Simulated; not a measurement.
# Fermi surface of Cu3Sn (P6_3/mmc)

```yaml
crystal:
  lattice:
    - [5.50679, 0.00000, 0.00000]
    - [-2.75340, 4.76902, 0.00000]
    - [0.00000, 0.00000, 4.27269]
  atoms:
    - { symbol: Cu, position: [0.15577, 0.84423, 0.75000] }
    - { symbol: Cu, position: [0.31155, 0.15577, 0.25000] }
    - { symbol: Cu, position: [0.84423, 0.68845, 0.25000] }
    - { symbol: Cu, position: [0.15577, 0.31155, 0.75000] }
    - { symbol: Cu, position: [0.68845, 0.84423, 0.75000] }
    - { symbol: Cu, position: [0.84423, 0.15577, 0.25000] }
    - { symbol: Sn, position: [0.33333, 0.66667, 0.25000] }
    - { symbol: Sn, position: [0.66667, 0.33333, 0.75000] }
```

Theory: DFT PBE, scalar-relativistic, plane waves, PAW; levels and slopes on a dense k mesh at the converged density. No spin polarisation. The levels come from a k mesh of 24×24×26 points. Cell and positions as given, without relaxation (residual pressure 5 GPa). The cell comes from a database of computed structures, not from a measurement.

### 1. The sheets

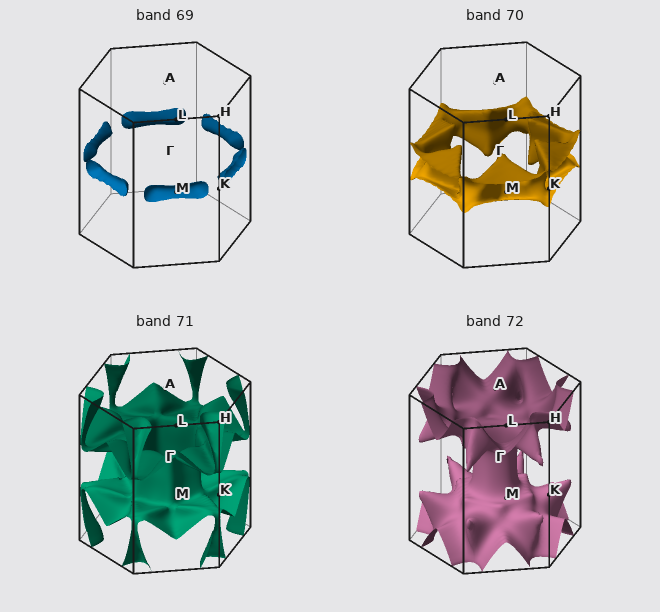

Computed Fermi surface of this crystal. Each panel holds one band. The brighter face of a sheet looks towards empty states.

Question: What does each sheet look like, and where are the electron and hole pockets?

Answer: Four bands cross the Fermi level; this is a three-dimensional metal.

Band 69: three hole pockets centred at M (each 0.35 % of the zone).
Band 70: an open sheet between a filled part that runs through the repeated zones in all directions and an empty one that does so in two.
Band 71: an open network that joins neighbouring zones in all directions (the band is filled at Γ, A and L and empty at K, H and M).
Band 72: an open network that joins neighbouring zones in all directions (the band is filled at Γ, A and L and empty at K, H and M).
A pocket cut by a face of the zone is counted once with the part on the opposite face.

### 2. Cuts and bands

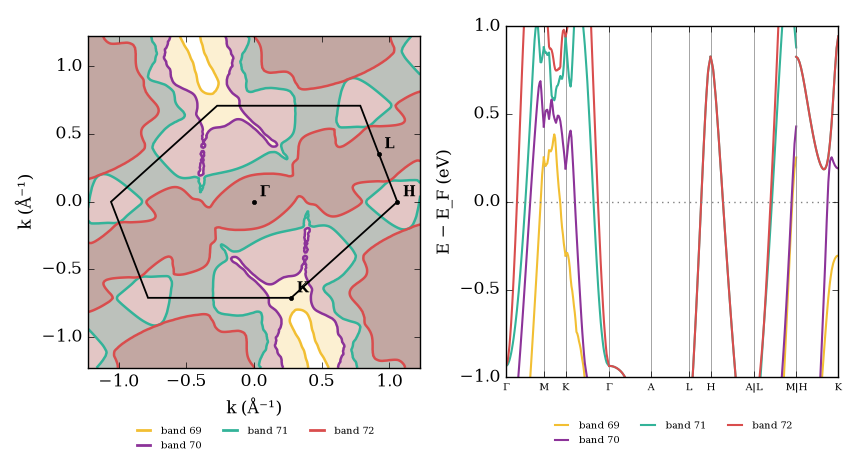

This crystal: cut through the Fermi surface in the plane through Γ, H and L, filled states shaded, and the bands that cross the Fermi level.

Question: For each band, read its level at the labelled points (eV from the Fermi level).

Answer:
```
   band      Γ      A      K      H      M      L
band 69  below  below  −0.31  below  +0.25  below
band 70  below  below  +0.19  below  +0.43  below
band 71  −0.94  below  +0.94  +0.83  +0.88  below
band 72  −0.94  below  +0.94  +0.83  above  below
```

Negative values are filled states; "above" and "below" lie outside the plotted window.

### 3. Speeds

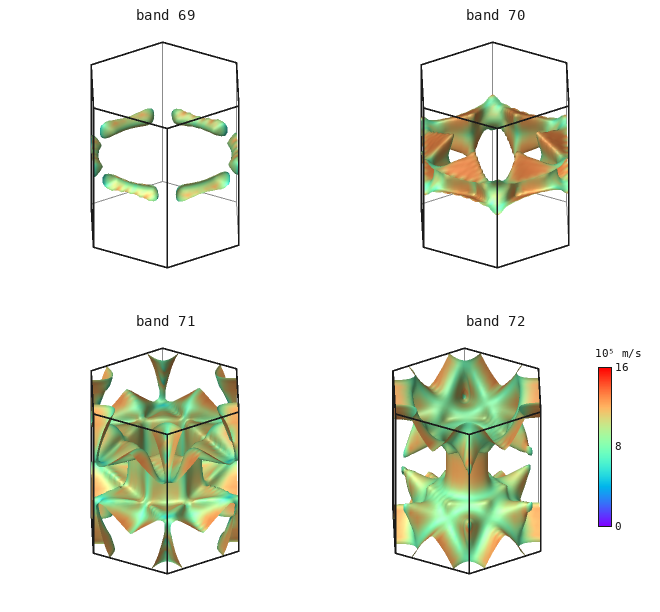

Fermi surface of this crystal, coloured by the Fermi speed.

Question: How fast are the electrons on each sheet?

Answer: Band 69: 7.0 to 12 × 10⁵ m/s over most of the sheet, 9.6 × 10⁵ m/s on average over states. Band 70: 8.2 to 13 × 10⁵ m/s over most of the sheet, 11 × 10⁵ m/s on average over states. Band 71: 7.3 to 12 × 10⁵ m/s over most of the sheet, 10 × 10⁵ m/s on average over states. Band 72: 8.0 to 12 × 10⁵ m/s over most of the sheet, 9.8 × 10⁵ m/s on average over states.

Spin-orbit coupling is left out; with Sn it can split, shift or remove sheets. Necks and pockets thinner than about two mesh steps aren't resolved, so separate pockets may in truth be joined.

Time for the whole run: 3.5 min on 2 threads of Intel(R) Xeon(R) Platinum 8259CL CPU @ 2.50GHz (Skylake/Cascade Lake), with other jobs on the host, peak memory 3 GiB.
